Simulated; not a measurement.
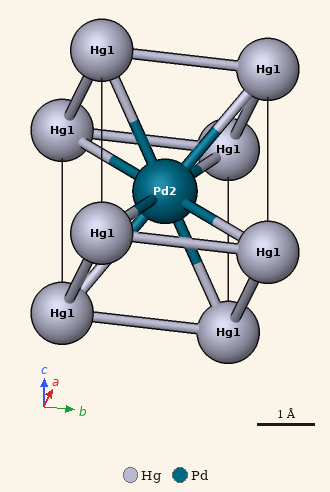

Figure 1. The structure (ball-and-stick view of the cell of the calculation, seen at an oblique angle; atoms are numbered from 1 in the order of the input).

**What a change does: single-point calculation on HgPd**

System: HgPd (P4/mmm, 2 atoms in the cell).
Method of run 1: DFT PBE, scalar-relativistic, plane waves, PAW, no spin polarisation.

The structure derives from an entry of the Crystallography Open Database. Text and figures count atoms from 1; the logs count them from 0 in places.

## The input, run 1
```yaml
crystal:
  lattice:
    - [3.026, 0.0, 0.0]
    - [0.0, 3.026, 0.0]
    - [0.0, 0.0, 3.702]
  atoms:
    - { symbol: Hg, position: [0.0, 0.0, 0.0] }
    - { symbol: Pd, position: [0.5, 0.5, 0.5] }
basis:
  ecutwfc: 420
kpoints:
  mp_grid: { grid: [14, 14, 12] }
hamiltonian:
  xc: pbe
scf:
  occupations: { method: gaussian, width: 0.1 }
output:
  forces: true
  stress: true
  eigenvalues: true
  populations: true
```

Command:
```bash
dft run input.yaml --threads 1 --pin off --max-ram 2560MiB --backend cpu --events-out ev --progress --plain --runs-dir out
```

Hardware: 1 thread of Intel Xeon (Sapphire Rapids), 192 GiB of memory available, shared host.

## Output, shortened to warnings, some set-up lines, iterations and results (run 1)
```
Basis set: ecut = 420 eV, 629 PW (Γ), exchange–correlation on 48×48×50 points (8 copies of the dense FFT grid, shifted against one another)
Symmetry: 16 space group operations
k-points: 252 of 2352
Initial density: superposition of atomic densities (neutral atoms: chi_scale 0, normalization atom), corrected by the library's trained network
[...]
SCF iter   1: F=—  HF=-20786.606409 eV  |F-HF|=—  |Δ(HF+E_count)|=         —  Δρ=3.86e-3  dr2=2.72e-3  ethr=1.77e-3  ⟨swp⟩=5.0  Hψ=22758  notcnv=0
SCF iter   2: F=—  HF=-20786.607390 eV  |F-HF|=—  |Δ(HF+E_count)|=   9.80e-4  Δρ=1.85e-3  dr2=4.58e-4  ethr=7.15e-6  ⟨swp⟩=2.0  Hψ=10018  notcnv=0
SCF iter   3: F=—  HF=-20786.607357 eV  |F-HF|=—  |Δ(HF+E_count)|=   3.29e-5  Δρ=4.96e-4  dr2=6.64e-5  ethr=1.20e-6  ⟨swp⟩=2.3  Hψ=9887  notcnv=0
SCF iter   4: F=—  HF=-20786.607350 eV  |F-HF|=—  |Δ(HF+E_count)|=   6.49e-6  Δρ=1.29e-4  dr2=6.90e-6  ethr=1.75e-7  ⟨swp⟩=2.3  Hψ=7851  notcnv=0
SCF iter   5: F=—  HF=-20786.607349 eV  |F-HF|=—  |Δ(HF+E_count)|=   1.84e-6  Δρ=3.84e-5  dr2=1.00e-6  ethr=1.82e-8  ⟨swp⟩=2.2  Hψ=7517  notcnv=0
SCF iter   6: F=-20786.607348 eV  HF=-20786.607348 eV  |F-HF|=5.82e-9  |Δ(HF+E_count)|=   2.60e-7  Δρ=1.12e-5  dr2=3.90e-8  ethr=2.63e-10  ⟨swp⟩=3.3  Hψ=21556  notcnv=0
SCF 1 converged in 6 iterations: F = -20786.607348 eV  dr2 = 3.90e-8
SCF converged after 6 iterations
Free energy (F): -20786.607348 eV
Harris-Foulkes:  -20786.607348 eV  (|F-HF|=5.82e-9)
Internal energy: -20786.604710 eV  (E = F + TS)
E sigma→0 (E₀):  -20786.606029 eV
Entropy (-TS):   -0.002638 eV (-1.319 meV/atom)
Fermi energy:    19.816302 eV
--- Per-component energies (eV) ---
  E_band       = -440.016815
  E_kinetic    = 1120.226341
  E_local      = -3912.920677  (includes V_loc(G=0)·N_el)
  E_nonlocal   = 289.936649
  E_hartree    = 1654.441185
  E_xc         = -390.442473
  E_vxc        = -475.850434  (∫ρ·V_xc dr)
  E_paw        = -13694.723934  (= ΣΔE_a)
  E_vpaw       = -770.287845  (= ΣTr[D̂ρ^β])
  E_aug_tail   = 0.001171  (compensation charges beyond the density's cutoff)
  E_ewald      = -5853.122974
  E_smearing   = -0.002638  (= −TS)
  E_closure    = -0.000000  (closes the sum)
  Σ components = -20786.607348   (vs F -20786.607348, Δ=0.00e0)
--- Forces (eV/Å), atoms counted from 1 ---
  atom   1  Hg    -0.00000000     0.00000000     0.00000000
  atom   2  Pd     0.00000000     0.00000000     0.00000000
  max |Σ_I F_I| component: 5.01e-29 eV/Å
--- Stress (GPa, compression-positive) ---
        8.020621       0.000000       0.000000
        0.000000       8.020621       0.000000
        0.000000       0.000000       8.619247
  P = ⅓ Tr σ = 8.2202 GPa (82.202 kbar)
--- Löwdin populations: 2 sites ---
  site symbol       q [e]
     0     Hg     19.5265
     1     Pd     17.6050
  spilling = 0.022855 (of n_electrons = 38.000000)
```

Run 2 used a changed input.

## The two runs side by side

| quantity | run 1 | run 2 |
| --- | --- | --- |
| outcome | converged | converged |
| free energy per atom (eV) | −10393.3037 | −10393.2916 |
| energy per atom, smearing taken to zero (eV) | −10393.3030 | −10393.2903 |
| gap on the mesh (eV) | 0.00 | 0.00 |
| pressure (GPa) | 8.22 | 8.54 |
| largest force (eV/Å) | 0.000 | 0.000 |
| SCF iterations | 6 | 6 |
| irreducible k-points | 252 | 40 |
| plane waves at Γ | 629 | 629 |
| wall time (shared host) | 9.7 s | 2.1 s |

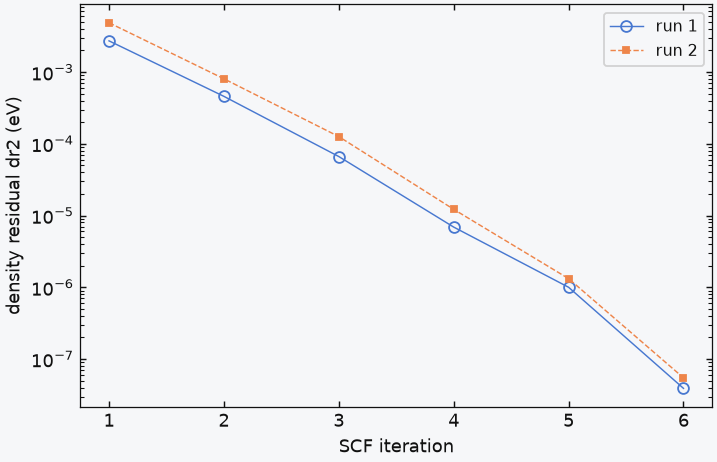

Figure 2. Convergence of the two runs: density residual dr2 against the SCF iteration. Run 1 takes 6 iterations in all, and run 2 takes 6.

What was changed in the input?

The change (lines with − go, lines with + come):
```diff
-  mp_grid: { grid: [14, 14, 12] }
+  mp_grid: { grid: [6, 6, 6] }
-  populations: true
```

The free energy of run 2 is 12.0 meV per atom higher, which measures how much it depends on this numerical setting. The pressure goes from 8.22 to 8.54 GPa. The number of SCF iterations is the same. The irreducible k-points go from 252 to 40. On the same kind of shared host run 2 took about 0.22 times as long.

## Output, shortened to warnings, some set-up lines, iterations and results (run 2)
```
Basis set: ecut = 420 eV, 629 PW (Γ), exchange–correlation on 48×48×50 points (8 copies of the dense FFT grid, shifted against one another)
Symmetry: 16 space group operations
k-points: 40 of 216
Initial density: superposition of atomic densities (neutral atoms: chi_scale 0, normalization atom), corrected by the library's trained network
[...]
SCF iter   1: F=—  HF=-20786.583105 eV  |F-HF|=—  |Δ(HF+E_count)|=         —  Δρ=4.88e-3  dr2=4.86e-3  ethr=1.77e-3  ⟨swp⟩=5.0  Hψ=3639  notcnv=0
SCF iter   2: F=—  HF=-20786.583469 eV  |F-HF|=—  |Δ(HF+E_count)|=   3.64e-4  Δρ=2.33e-3  dr2=8.05e-4  ethr=1.28e-5  ⟨swp⟩=2.0  Hψ=1468  notcnv=0
SCF iter   3: F=—  HF=-20786.583325 eV  |F-HF|=—  |Δ(HF+E_count)|=   1.44e-4  Δρ=6.35e-4  dr2=1.26e-4  ethr=2.12e-6  ⟨swp⟩=2.2  Hψ=1507  notcnv=0
SCF iter   4: F=—  HF=-20786.583300 eV  |F-HF|=—  |Δ(HF+E_count)|=   2.54e-5  Δρ=1.77e-4  dr2=1.22e-5  ethr=3.32e-7  ⟨swp⟩=2.2  Hψ=1198  notcnv=0
SCF iter   5: F=—  HF=-20786.583288 eV  |F-HF|=—  |Δ(HF+E_count)|=   1.23e-5  Δρ=4.61e-5  dr2=1.32e-6  ethr=3.21e-8  ⟨swp⟩=2.1  Hψ=1166  notcnv=0
SCF iter   6: F=-20786.583287 eV  HF=-20786.583287 eV  |F-HF|=1.16e-8  |Δ(HF+E_count)|=   2.99e-7  Δρ=1.27e-5  dr2=5.47e-8  ethr=2.63e-10  ⟨swp⟩=3.5  Hψ=3441  notcnv=0
SCF 1 converged in 6 iterations: F = -20786.583287 eV  dr2 = 5.47e-8
SCF converged after 6 iterations
Free energy (F): -20786.583287 eV
Harris-Foulkes:  -20786.583287 eV  (|F-HF|=1.16e-8)
Internal energy: -20786.577795 eV  (E = F + TS)
E sigma→0 (E₀):  -20786.580541 eV
Entropy (-TS):   -0.005493 eV (-2.746 meV/atom)
Fermi energy:    19.763754 eV
--- Per-component energies (eV) ---
  E_band       = -439.959824
  E_kinetic    = 1120.295923
  E_local      = -3913.004203  (includes V_loc(G=0)·N_el)
  E_nonlocal   = 289.952518
  E_hartree    = 1654.511163
  E_xc         = -390.459581
  E_vxc        = -475.872082  (∫ρ·V_xc dr)
  E_paw        = -13694.751812  (= ΣΔE_a)
  E_vpaw       = -770.350111  (= ΣTr[D̂ρ^β])
  E_aug_tail   = 0.001171  (compensation charges beyond the density's cutoff)
  E_ewald      = -5853.122974
  E_smearing   = -0.005493  (= −TS)
  E_closure    = -0.000000  (closes the sum)
  Σ components = -20786.583287   (vs F -20786.583287, Δ=0.00e0)
--- Forces (eV/Å), atoms counted from 1 ---
  atom   1  Hg    -0.00000000    -0.00000000     0.00000000
  atom   2  Pd     0.00000000     0.00000000     0.00000000
  max |Σ_I F_I| component: 1.01e-28 eV/Å
--- Stress (GPa, compression-positive) ---
        8.316435       0.000000       0.000000
        0.000000       8.316435       0.000000
        0.000000       0.000000       8.999936
  P = ⅓ Tr σ = 8.5443 GPa (85.443 kbar)
```

For both runs: Spin–orbit coupling is left out, which matters for Hg. For run 1: The cell is under a pressure of 8.2 GPa at this level, so it is not at its volume of zero pressure. For run 2: The cell is under a pressure of 8.5 GPa at this level, so it is not at its volume of zero pressure.
